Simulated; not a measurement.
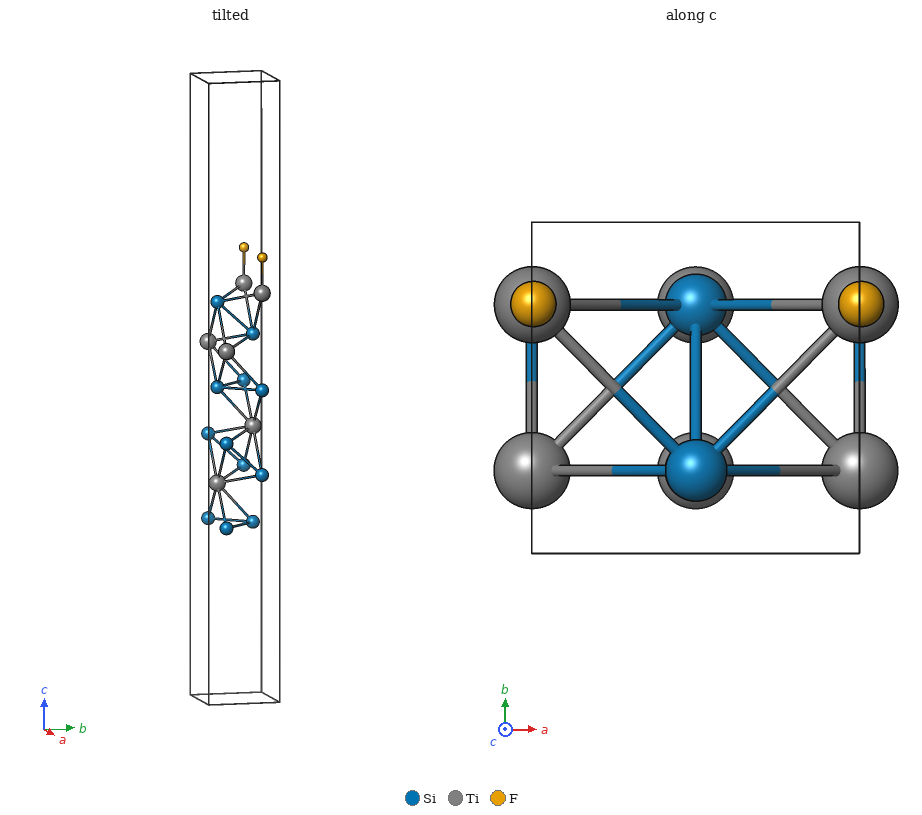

The image is a ball-and-stick drawing of a crystal, viewed slightly off an axis and along the c axis. Lines trace the edges of the simulation cell.

It has the composition Ti4Si8F. The cell comprises 1 formula unit: 4 Ti, 8 Si, 1 F. About every F there is one Ti. Not all metal-metal contacts are counted. The bonds build Ti4Si8F layers parallel to (001).

It derives from a structure listed in the Materials Project, from which, or from its relaxed cell, a slab was cut and an adsorbate added. The atoms were relaxed in a fixed cell with DFT PBEsol, scalar-relativistic, plane waves, PAW, but for six held in place.

Some atoms were held in place while the others relaxed, and force components of up to 1.0 eV/Å remain on the held ones.

Time and hardware: the PBEsol relaxation behind this (13 atoms in its input) took 14 min on one thread of AMD EPYC 7R43 (Zen 3), with a peak memory of 0.9 GiB. The host was shared, and the program was a development build.
